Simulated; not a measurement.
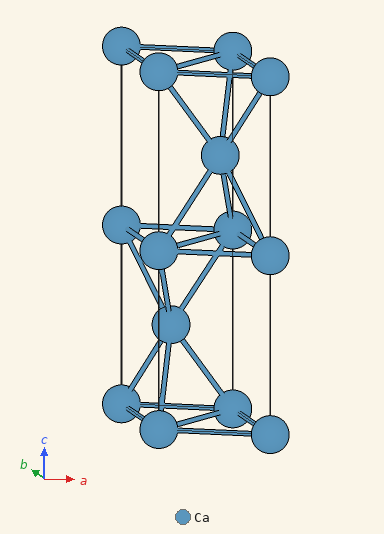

The figure gives a ball-and-stick picture of the atoms, viewed slightly off an axis. The wireframe shows the unit cell.

A stick is drawn for Ca–Ca up to 4.29 Å (cut-off distances).

**What is the number of atoms per cell?**

4 (calcium), counting shared atoms by their share.

**Does the bonding give isolated units, chains, sheets or a framework?**

The bonds build a three-dimensional framework.

**What is the undistorted parent?**

It is a distorted form of a primitive hexagonal structure, space group P6_3/mmc (No. 194) within 0.25 Å: double hexagonal close-packed (α-La type).

The structure was taken from a structure listed in the Materials Project. The cell was then strained or its atoms displaced on purpose. It was run through an electronic-structure code as a DFT input.

Cost: the PBE single point behind this (4 atoms in its input) took 85 s (wall time) on one thread (processor not recorded). The program was a development build.
